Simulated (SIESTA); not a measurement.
# A series of single points on CsSnBr₃

System: CsSnBr₃ (Pm-3m, 5 atoms in the cell).
Method: Kohn-Sham DFT of a periodic cell, PBE, PseudoDojo 0.4 standard, converted to PSML, no spin polarisation (SIESTA 5.4.2).

The 7 runs differ only in the geometry, by an even scaling of the cell at fixed fractional positions. The structure derives from a Materials Project entry.

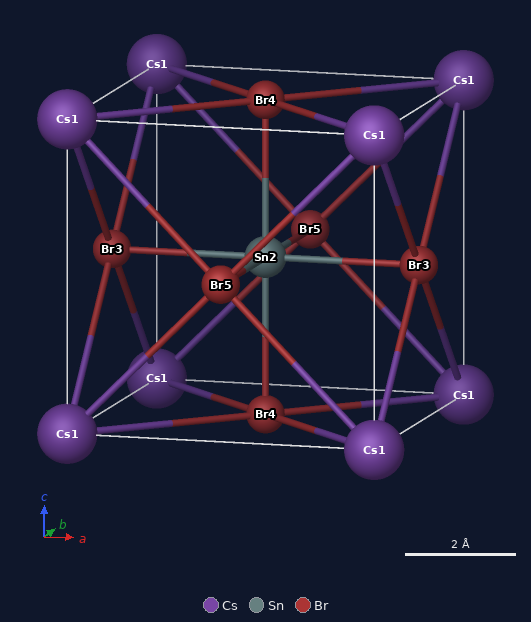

Figure 1. The structure of run 4 (ball-and-stick view of the cell of the calculation, seen slightly off an axis; atoms are numbered from 1 in the order of the input). An atom can appear more than once, as a periodic image.

## Input of run 4
```
SystemName                      CsSnBr3
SystemLabel                     CsSnBr3
NumberOfSpecies                 3
NumberOfAtoms                   5
%block ChemicalSpeciesLabel
  1  55 Cs
  2  50 Sn
  3  35 Br
%endblock ChemicalSpeciesLabel

LatticeConstant                 1.0 Ang
%block LatticeVectors
     5.8390056100     0.0000000000     0.0000000000
     0.0000000000     5.8390056100     0.0000000000
     0.0000000000     0.0000000000     5.8390056100
%endblock LatticeVectors
AtomicCoordinatesFormat         Fractional
%block AtomicCoordinatesAndAtomicSpecies
     0.0000000000     0.0000000000     0.0000000000  1  Cs
     0.5000000000     0.5000000000     0.5000000000  2  Sn
     0.0000000000     0.5000000000     0.5000000000  3  Br
     0.5000000000     0.5000000000     0.0000000000  3  Br
     0.5000000000     0.0000000000     0.5000000000  3  Br
%endblock AtomicCoordinatesAndAtomicSpecies

%block kgrid.MonkhorstPack
    5   0   0  0.0
    0   5   0  0.0
    0   0   5  0.0
%endblock kgrid.MonkhorstPack
XC.Functional                   GGA
XC.Authors                      PBE
PAO.BasisSize                   DZP
PAO.EnergyShift                 0.003 Ry
Mesh.Cutoff                     500 Ry
OccupationFunction              FD
ElectronicTemperature           0.05 eV
MaxSCFIterations                120
SCF.MustConverge                false
SCF.Mixer.Method                Pulay
SCF.Mixer.Weight                0.25
SCF.Mixer.History               8
SCF.DM.Tolerance                5.0e-05
SCF.H.Tolerance                 1.0e-03 eV
WriteForces                     true
Charge.Mulliken                 end
Charge.Hirshfeld                end
Charge.Voronoi                  end
SaveRho                         true
SaveElectrostaticPotential      true
%block PAO.Basis
  Cs 5
  n=5 0 2
    4.696 0.000
  n=6 0 2
    9.500 0.000
  n=5 1 2
    5.738 0.000
  n=6 1 1
    9.500
  n=5 2 1
    7.000
  Sn 4
  n=5 0 2
    6.432 0.000
  n=5 1 2
    8.686 0.000
  n=4 2 2
    3.759 0.000
  n=5 2 1
    8.686
%endblock PAO.Basis
```

Command:
```bash
siesta CsSnBr3.fdf > CsSnBr3.out 2>&1
```

Run 3 has the same physical settings and fractional positions; its lattice vectors (Å) are:
```
   5.799816    0.000000    0.000000
   0.000000    5.799816    0.000000
   0.000000    0.000000    5.799816
```

## Results, with one run withheld

```csv
run,volume per atom (Å³),"free energy per atom, from the lowest run given (meV)",pressure (GPa),gap on the mesh (eV)
1,37.426,26.00,2.36,1.79
2,38.222,15.80,1.77,1.83
3,39.019,?,?,?
4,39.815,3.36,0.76,1.89
5,40.611,0.69,0.33,1.93
6,41.408,0.00,−0.04,1.96
7,42.204,1.25,−0.41,1.99
```

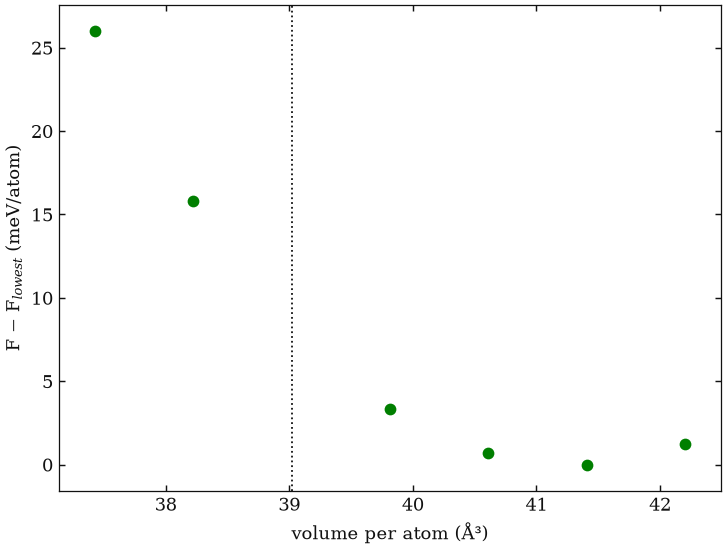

Figure 2. Free energy per atom of the runs given; the dotted line marks run 3.

What should run 3 give?

A cubic polynomial in V^(−2/3) (the Birch–Murnaghan form), fitted to the 6 runs given, misses them by at most 0.02 meV per atom. With x = V^(−2/3) − 0.08566 Å⁻², it reads F = 3.035 + 3153.8 x + 8.1643e+05 x² − 4.3772e+05 x³ (meV per atom). At run 3 it gives 8.33 meV per atom, and the run itself gives 8.33. The slope of the fit gives a pressure −dF/dV of 1.24 GPa there, and the run prints 1.25 GPa. The fit has its minimum at 41.273 Å³ per atom, where V d²F/dV² gives 19.8 GPa: the bulk modulus at this level, since symmetry fixes the shape and the positions. The gap on the mesh goes, without turning, from 1.79 eV in run 1 to 1.99 eV in run 7; run 3 has 1.86 eV. These are gaps of this functional on this mesh, which can miss the band edges; they aren't the measured gap.

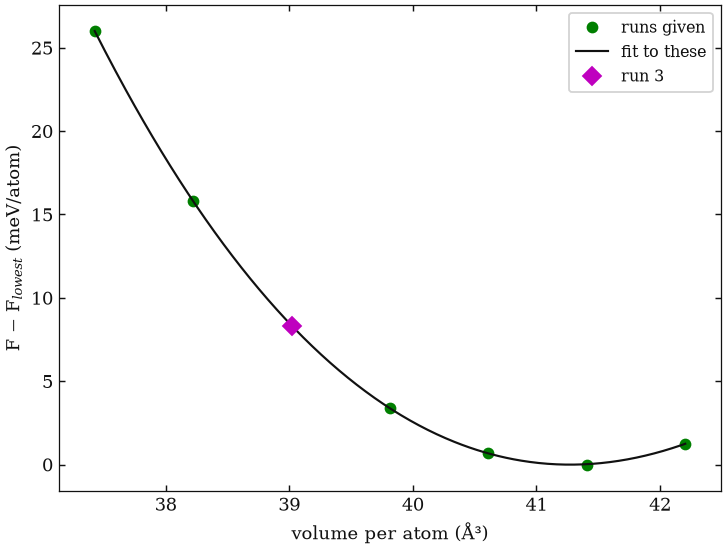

Figure 3. The fit and the withheld run.

## Some lines of the output (run 3)
```
[...]
outcell: Cell volume (Ang**3)        :    195.0935
stepf: Fermi-Dirac step function
siesta: Etot    =     -4069.575108
siesta: FreeEng =     -4069.575108
        iscf     Eharris(eV)        E_KS(eV)     FreeEng(eV)     dDmax    Ef(eV) dHmax(eV)
siesta: E_KS(eV) =            -4070.0914
siesta: E_KS - E_eggbox =     -4070.0914
siesta: Etot    =     -4070.091431
siesta: FreeEng =     -4070.091431
siesta:         Fermi =      -4.049155
siesta: Cell volume =        195.093479 Ang**3
    Orbital volume contribution        =           5.359614 eV
```

Notes: Points of doubt noted for this run: mulliken charges mean little with such far-reaching orbitals. With a small basis of atomic orbitals these values can differ much from converged plane-wave results.

Cost: 7 timed runs behind this (PBE single point; inputs of 5 atoms) needed 42 to 52 s of wall time each (median 44 s), on one thread of Arm Neoverse V2. Launch command of the longest: `siesta < CsSnBr3.fdf > CsSnBr3.out 2>&1`. The hosts were shared with other jobs, which can slow a run.
